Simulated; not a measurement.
# MoS₂: a changed input and its effect

System: MoS₂ (R3m, 3 atoms in the cell).
Method of run A: DFT r2SCAN+U, scalar-relativistic, plane waves, PAW, Ueff = 3 eV on Mo atom 1 d, spin-polarised.

The structure derives from an entry of the Crystallography Open Database. Text and figures count atoms from 1; the logs count them from 0 in places.

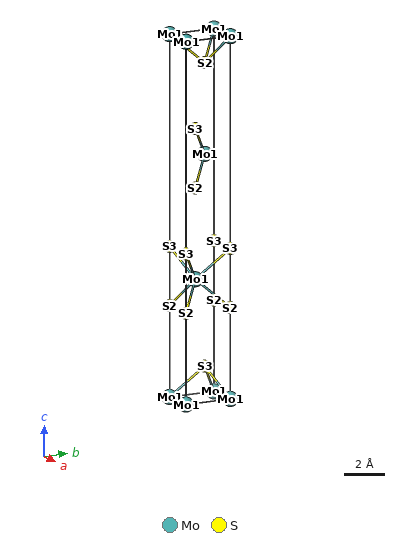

**Figure 1.** The input geometry (ball-and-stick view of the cell 3 times as large as that of the calculation, set on its symmetry axes, seen slightly off an axis; atoms are numbered from 1 in the order of the input). Near neighbours in the crystal (not all of them lie inside the picture): Mo has 6 S at 2.36 Å; S has 3 Mo at 2.36 Å.

The input, run A:
```yaml
crystal:
  lattice:
    - [1.58149989, 0.91307939, 6.12332821]
    - [-1.58149989, 0.91307939, 6.12332821]
    - [0.0, -1.82615878, 6.12332821]
  atoms:
    - { symbol: Mo, position: [0.0, 0.0, 0.0], spin: 2.0 }
    - { symbol: S, position: [0.7484, 0.7484, 0.7484] }
    - { symbol: S, position: [0.5849, 0.5849, 0.5849] }
basis:
  ecutwfc: 500
  ecutrho_ratio: 4
kpoints:
  mp_grid: { grid: [7, 7, 7] }
hamiltonian:
  xc: r2scan
  hubbard:
    sites:
      - { site: 0, l: d, u_eff: 3.0, starting_ns: [{ spin: up, occupation_matrix: s0up }, { spin: down, occupation_matrix: s0down }] }
    occupation_matrices:
      s0up:
        matrix:
          - [0.97, 0.0, 0.0, 0.0, 0.0]
          - [0.0, 0.02, 0.0, 0.0, 0.0]
          - [0.0, 0.0, 0.02, 0.0, 0.0]
          - [0.0, 0.0, 0.0, 0.02, 0.0]
          - [0.0, 0.0, 0.0, 0.0, 0.97]
      s0down:
        matrix:
          - [0.02, 0.0, 0.0, 0.0, 0.0]
          - [0.0, 0.02, 0.0, 0.0, 0.0]
          - [0.0, 0.0, 0.02, 0.0, 0.0]
          - [0.0, 0.0, 0.0, 0.02, 0.0]
          - [0.0, 0.0, 0.0, 0.0, 0.02]
    ns_hold: { iters: 5 }
scf:
  occupations: { method: gaussian, width: 0.05 }
  lower_state_search: "off"
  max_iter: 150
output:
  forces: true
  stress: true
  eigenvalues: true
  populations: true
  hubbard: { sites: [{ site: 0, l: d }] }
magnetization:
  spin_polarized: true
```

Command:
```bash
dft run input.yaml --threads 4 --pin off --max-ram 6144MiB --backend cpu --events-out ev --progress --plain --runs-dir out
```

Hardware: 4 threads of Intel Xeon @ 2.50GHz (Skylake/Cascade Lake), 189 GiB of memory available, shared host.

Output, shortened to warnings, some set-up lines, iterations and results (run A):
```
Warning: crystal.symmetry: narrowed to the stabiliser of the occupation matrices — unitary ops 6 → 2; lowered by the specified shell (site 0, l: d); largest admitted image defect 4.4e-16, smallest excluded 7.1e-1 — at a splitting's scale: the group the occupation matrices' own texture admits
WARN: the starting moments were not kept: the SCF closed with an absolute magnetisation of 1.7e-5 μB, where they sum to 2 μB in size (1 site). That is at most 0.1 of that sum. Measured as dr2_m measures the in/out step, that magnetisation stands 5.3e-11 eV from none, at or under the dr2_threshold of 1.0e-7 eV: it is no larger than a step whose dr2_m would equal this threshold. The system may hold …
WARN: hamiltonian.hubbard: on 2 of 2 specified blocks the occupation matrix of this SCF's result fails the test of the specified filling. At site 0 ↑ (sites count from 0 in the list of atoms of the cell that this SCF solves) the least filled combination of the orbitals specified full has occupation 0.526, and the fullest combination of the orbitals specified empty has occupation 0.526; the …
Basis set: ecut = 500 eV, 1349 PW (Γ), FFT grids on a1−a3, a2−a3, a3, exchange–correlation on 96×96×192 points (64 copies of the dense FFT grid, shifted against one another)
Symmetry: 2 space group operations
k-points: 100 of 343 (time reversal used)
Initial density: superposition of atomic densities (chi_scale 0.1, normalization cell)
[...]
SCF iter   1: F=—  HF=-6776.989916 eV  |F-HF|=—  |Δ(HF+E_count)|=         —  Δρ=8.59e-2 (↑8.59e-2 ↓3.97e-2)  dr2=8.94e0  dr2_τ=1.83e-1  dr2_m=9.23e-1  M=0.551 μB ∫|m|=1.030 …
SCF iter   2: F=—  HF=-6775.890738 eV  |F-HF|=—  |Δ(HF+E_count)|=    1.10e0  Δρ=5.28e-2 (↑5.28e-2 ↓2.84e-2)  dr2=2.67e0  dr2_τ=2.71e-2  dr2_m=4.30e-1  M=0.549 μB ∫|m|=1.104 …
SCF iter   3: F=—  HF=-6775.509135 eV  |F-HF|=—  |Δ(HF+E_count)|=   3.82e-1  Δρ=2.42e-2 (↑1.97e-2 ↓2.42e-2)  dr2=2.11e-1  dr2_τ=3.60e-2  dr2_m=1.86e-1  M=0.572 μB ∫|m|=1.181 …
SCF iter   4: F=—  HF=-6775.664474 eV  |F-HF|=—  |Δ(HF+E_count)|=   1.55e-1  Δρ=2.37e-2 (↑2.37e-2 ↓1.16e-2)  dr2=3.99e-1  dr2_τ=9.36e-3  dr2_m=1.14e-1  M=0.551 μB ∫|m|=1.111 …
SCF iter   5: F=—  HF=-6775.636333 eV  |F-HF|=—  |Δ(HF+E_count)|=   2.81e-2  Δρ=1.30e-2 (↑8.68e-3 ↓1.30e-2)  dr2=6.91e-2  dr2_τ=6.77e-3  dr2_m=5.12e-2  M=0.567 μB ∫|m|=1.140 …
[... 21 lines ...]
SCF iter  27: F=-6778.363699 eV  HF=-6778.363699 eV  |F-HF|=1.17e-9  |Δ(HF+E_count)|=   2.41e-8  Δρ=1.10e-6 (↑1.07e-6 ↓1.10e-6)  dr2=9.18e-10  dr2_τ=1.57e-11  dr2_m=2.95e-10  …
SCF iter  28: F=-6778.363699 eV  HF=-6778.363699 eV  |F-HF|=5.66e-10  |Δ(HF+E_count)|=   1.31e-9  Δρ=8.30e-7 (↑7.29e-7 ↓8.30e-7)  dr2=3.13e-10  dr2_τ=6.48e-12  dr2_m=1.94e-10 …
SCF iter  29: F=-6778.363699 eV  HF=-6778.363699 eV  |F-HF|=1.80e-10  |Δ(HF+E_count)|=   1.05e-9  Δρ=4.27e-7 (↑3.24e-7 ↓4.27e-7)  dr2=4.62e-11  dr2_τ=1.91e-12  dr2_m=5.69e-11 …
SCF iter  30: F=-6778.363699 eV  HF=-6778.363699 eV  |F-HF|=4.55e-11  |Δ(HF+E_count)|=  2.84e-10  Δρ=2.32e-7 (↑1.78e-7 ↓2.32e-7)  dr2=3.45e-11  dr2_τ=3.25e-13  dr2_m=1.50e-11 …
SCF 1 converged in 30 iterations: F = -6778.363699 eV  dr2 = 3.45e-11
this state was not tested for a lower state beside it, because the mixer in use, unlike msr1, does not test its closes by its own steps (another_mixer; see scf.mixing.algorithm and scf.lower_state_search)
SCF converged after 30 iterations
Magnetization: 0.0000 μB (13.0000 up, 13.0000 down)
Absolute magnetization: 0.0000 μB (∫|ρ↑−ρ↓|, with the PAW one-centre terms)
Spin contamination: 0.0000 ħ² per cell (⟨S²⟩ above its minimum at these occupations)
Per-site moments (μB) at R_I (Å): [(4.660388842720487e-6, 0.9752095162014335), (-2.660769597366134e-6, 0.9752095162014335), (-2.659801538761348e-6, 0.9753699509158852)]
Free energy (F): -6778.363699 eV
Harris-Foulkes:  -6778.363699 eV  (|F-HF|=4.55e-11)
Internal energy: -6778.363699 eV  (E = F + TS)
E sigma→0 (E₀):  -6778.363699 eV
Fermi energy:    11.451372 eV
--- Per-component energies (eV) ---
  E_band       = -174.355583
  E_kinetic    = 658.849930
  E_local      = -2025.253757  (includes V_loc(G=0)·N_el)
  E_nonlocal   = 198.874855
  E_hartree    = 785.155917
  E_xc         = -364.022629
  E_vxc        = -448.031343  (∫ρ·V_xc dr)
  E_hubbard    = 3.704091  (on-site DFT+U / exact-exchange correction)
  E_vhub       = -0.376744  (the Hubbard potential's part of the band-sum identity)
  E_paw        = -4436.173880  (= ΣΔE_a)
  E_vpaw       = -154.572387  (= ΣTr[D̂ρ^β])
  E_aug_tail   = 0.000006  (compensation charges beyond the density's cutoff)
  E_vtau       = 25.841827  (kinetic-family band-sum trace: ∫τ·v_τ [+ j·A + Jᵃ·Aᵃ] dr)
  E_ewald      = -1599.057495
  E_core_change = -0.440737  (= ΣΔE_core)
  E_smearing   = -0.000000  (= −TS)
  E_closure    = -0.000000  (closes the sum)
  Σ components = -6778.363699   (vs F -6778.363699, Δ=0.00e0)
--- Specified on-site occupations, and those of the state reported ---
  electrons in the specified blocks: 2.1000 specified, 5.1899 found
  site 0 (l=d) ↓: largest change of an orbital's occupation 0.5882; electrons 0.1000 specified, 2.5950 found; spectral distance 1.1218
  site 0 (l=d) ↑: largest change of an orbital's occupation 0.5064; electrons 2.0000 specified, 2.5950 found; spectral distance 0.9918
--- Forces (eV/Å), atoms counted from 1 ---
  atom   1  Mo     0.00000000    -0.00000366     0.00030455
  atom   2  S      0.00000000     0.00000276     1.15472544
  atom   3  S      0.00000000     0.00000209    -1.15503110
  max |Σ_I F_I| component: 1.19e-6 eV/Å
--- Stress (GPa, compression-positive) ---
        6.260196       0.000000       0.000000
        0.000000       6.260173      -0.000001
        0.000000      -0.000001      11.918105
  P = ⅓ Tr σ = 8.1462 GPa (81.462 kbar)
Occupation matrices written to [file]
--- Löwdin populations: 3 sites ---
  site symbol       q [e]    m [muB]
[...]
```

For run B the input was changed thus:
```diff
-          - [0.97, 0.0, 0.0, 0.0, 0.0]
+          - [0.73413, 0.0, 0.0, -0.41042, 0.0]
-          - [0.0, 0.0, 0.02, 0.0, 0.0]
-          - [0.0, 0.0, 0.0, 0.02, 0.0]
-          - [0.0, 0.0, 0.0, 0.0, 0.97]
+          - [0.0, 0.0, 0.25587, 0.0, 0.41042]
+          - [-0.41042, 0.0, 0.0, 0.25587, 0.0]
+          - [0.0, 0.0, 0.41042, 0.0, 0.73413]
-    ns_hold: { iters: 5 }
+    ns_hold: until_converged
```

Predict how the results change.

Both reach the same energy, so the change doesn't alter the result. The irreducible k-points go from 100 to 172. On the same kind of shared host run B took about 2 times as long.

Output, shortened to warnings, some set-up lines, iterations and results (run B):
```
Warning: crystal.symmetry: narrowed to the stabiliser of the occupation matrices — unitary ops 6 → 1; lowered by the specified shell (site 0, l: d); largest admitted image defect 2.2e-16, smallest excluded 6.2e-1 — at a splitting's scale: the group the occupation matrices' own texture admits
WARN: the starting moments were not kept: the SCF closed with an absolute magnetisation of 7.1e-6 μB, where they sum to 2 μB in size (1 site). That is at most 0.1 of that sum. Measured as dr2_m measures the in/out step, that magnetisation stands 1.0e-11 eV from none, at or under the dr2_threshold of 1.0e-7 eV: it is no larger than a step whose dr2_m would equal this threshold. The system may hold …
WARN: hamiltonian.hubbard: on 2 of 2 specified blocks the occupation matrix of this SCF's result fails the test of the specified filling. At site 0 ↑ (sites count from 0 in the list of atoms of the cell that this SCF solves) the least filled combination of the orbitals specified full has occupation 0.512, and the fullest combination of the orbitals specified empty has occupation 0.547; the …
Basis set: ecut = 500 eV, 1349 PW (Γ), FFT grids on a1−a3, a2−a3, a3, exchange–correlation on 96×96×192 points (64 copies of the dense FFT grid, shifted against one another)
Symmetry: 1 space group operations
k-points: 172 of 343 (time reversal used)
Initial density: superposition of atomic densities (chi_scale 0.1, normalization cell)
[...]
SCF iter   1: F=—  HF=-6776.853448 eV  |F-HF|=—  |Δ(HF+E_count)|=         —  Δρ=8.71e-2 (↑8.71e-2 ↓3.98e-2)  dr2=9.14e0  dr2_τ=1.89e-1  dr2_m=9.60e-1  M=0.504 μB ∫|m|=0.987 …
SCF iter   2: F=—  HF=-6775.733672 eV  |F-HF|=—  |Δ(HF+E_count)|=    1.12e0  Δρ=5.30e-2 (↑5.30e-2 ↓2.85e-2)  dr2=2.62e0  dr2_τ=2.81e-2  dr2_m=4.42e-1  M=0.497 μB ∫|m|=1.088 …
SCF iter   3: F=—  HF=-6775.361213 eV  |F-HF|=—  |Δ(HF+E_count)|=   3.72e-1  Δρ=2.51e-2 (↑2.12e-2 ↓2.51e-2)  dr2=2.06e-1  dr2_τ=3.46e-2  dr2_m=2.13e-1  M=0.443 μB ∫|m|=1.136 …
SCF iter   4: F=—  HF=-6775.485896 eV  |F-HF|=—  |Δ(HF+E_count)|=   1.25e-1  Δρ=2.31e-2 (↑2.31e-2 ↓1.35e-2)  dr2=2.26e-1  dr2_τ=7.12e-3  dr2_m=1.40e-1  M=0.371 μB ∫|m|=1.052 …
SCF iter   5: F=—  HF=-6775.490960 eV  |F-HF|=—  |Δ(HF+E_count)|=   5.06e-3  Δρ=1.41e-2 (↑1.19e-2 ↓1.41e-2)  dr2=2.58e-2  dr2_τ=3.90e-3  dr2_m=7.94e-2  M=0.308 μB ∫|m|=1.039 …
[... 27 lines ...]
SCF iter  33: F=-6778.363699 eV  HF=-6778.363699 eV  |F-HF|=1.66e-9  |Δ(HF+E_count)|=   3.16e-9  Δρ=1.39e-6 (↑1.39e-6 ↓1.25e-6)  dr2=5.18e-10  dr2_τ=1.24e-11  dr2_m=7.03e-10  …
SCF iter  34: F=-6778.363699 eV  HF=-6778.363699 eV  |F-HF|=5.08e-10  |Δ(HF+E_count)|=   3.35e-9  Δρ=6.61e-7 (↑6.61e-7 ↓4.77e-7)  dr2=1.29e-10  dr2_τ=3.52e-12  dr2_m=1.21e-10 …
SCF iter  35: F=-6778.363699 eV  HF=-6778.363699 eV  |F-HF|=1.29e-10  |Δ(HF+E_count)|=   1.05e-9  Δρ=3.54e-7 (↑3.54e-7 ↓3.08e-7)  dr2=4.48e-11  dr2_τ=1.77e-12  dr2_m=3.17e-11 …
SCF iter  36: F=-6778.363699 eV  HF=-6778.363699 eV  |F-HF|=2.64e-11  |Δ(HF+E_count)|=  1.71e-10  Δρ=1.86e-7 (↑1.86e-7 ↓1.46e-7)  dr2=1.52e-11  dr2_τ=3.37e-13  dr2_m=8.17e-12 …
SCF 1 converged in 36 iterations: F = -6778.363699 eV  dr2 = 1.52e-11
this state was not tested for a lower state beside it, because the mixer in use, unlike msr1, does not test its closes by its own steps (another_mixer; see scf.mixing.algorithm and scf.lower_state_search)
SCF converged after 36 iterations
Magnetization: 0.0000 μB (13.0000 up, 13.0000 down)
Absolute magnetization: 0.0000 μB (∫|ρ↑−ρ↓|, with the PAW one-centre terms)
Spin contamination: 0.0000 ħ² per cell (⟨S²⟩ above its minimum at these occupations)
Per-site moments (μB) at R_I (Å): [(-2.228524866845913e-7, 0.9752095162014335), (-1.320301080645434e-7, 0.9752095162014335), (-1.3272228527732898e-7, 0.9753699509158852)]
Free energy (F): -6778.363699 eV
Harris-Foulkes:  -6778.363699 eV  (|F-HF|=2.64e-11)
Internal energy: -6778.363699 eV  (E = F + TS)
E sigma→0 (E₀):  -6778.363699 eV
Fermi energy:    11.451372 eV
--- Per-component energies (eV) ---
  E_band       = -174.355579
  E_kinetic    = 658.849924
  E_local      = -2025.253849  (includes V_loc(G=0)·N_el)
  E_nonlocal   = 198.874857
  E_hartree    = 785.156010
  E_xc         = -364.022625
  E_vxc        = -448.031340  (∫ρ·V_xc dr)
  E_hubbard    = 3.704091  (on-site DFT+U / exact-exchange correction)
  E_vhub       = -0.376737  (the Hubbard potential's part of the band-sum identity)
  E_paw        = -4436.173881  (= ΣΔE_a)
  E_vpaw       = -154.572362  (= ΣTr[D̂ρ^β])
  E_aug_tail   = 0.000006  (compensation charges beyond the density's cutoff)
  E_vtau       = 25.841827  (kinetic-family band-sum trace: ∫τ·v_τ [+ j·A + Jᵃ·Aᵃ] dr)
  E_ewald      = -1599.057495
  E_core_change = -0.440737  (= ΣΔE_core)
  E_smearing   = -0.000000  (= −TS)
  E_closure    = 0.000000  (closes the sum)
  Σ components = -6778.363699   (vs F -6778.363699, Δ=0.00e0)
--- Specified on-site occupations, and those of the state reported ---
  electrons in the specified blocks: 2.1000 specified, 5.1899 found
  site 0 (l=d) ↓: largest change of an orbital's occupation 0.5882; electrons 0.1000 specified, 2.5950 found; spectral distance 1.1218
  site 0 (l=d) ↑: largest change of an orbital's occupation 0.5281; electrons 2.0000 specified, 2.5950 found; spectral distance 0.9918
--- Forces (eV/Å), atoms counted from 1 ---
  atom   1  Mo    -0.00000001    -0.00000123     0.00030458
  atom   2  S     -0.00000039     0.00000027     1.15472652
  atom   3  S      0.00000036    -0.00000043    -1.15503199
  max |Σ_I F_I| component: 1.38e-6 eV/Å
--- Stress (GPa, compression-positive) ---
        6.260173      -0.000000       0.000000
       -0.000000       6.260170      -0.000001
        0.000000      -0.000001      11.918109
  P = ⅓ Tr σ = 8.1462 GPa (81.462 kbar)
Occupation matrices written to [file]
--- Löwdin populations: 3 sites ---
  site symbol       q [e]    m [muB]
[...]
```

The two runs side by side:

| quantity | run A | run B |
| --- | --- | --- |
| outcome | converged | converged |
| free energy per atom (eV) | −2259.4546 | −2259.4546 |
| gap on the mesh (eV) | 0.97 | 0.97 |
| net moment of the cell (μB) | 0.00 | 0.00 |
| absolute moment of the cell (μB) | 0.00 | 0.00 |
| pressure (GPa) | 8.15 | 8.15 |
| largest force (eV/Å) | 1.155 | 1.155 |
| SCF iterations | 30 | – |
| irreducible k-points | 100 | 172 |
| plane waves at Γ | 1349 | 1349 |
| wall time (shared host) | 70 s | 2.3 min |

For both runs: Warnings: starting moments were lost or changed; the typed occupations were not kept; no lower state was ruled out; the occupation matrices lower the symmetry.
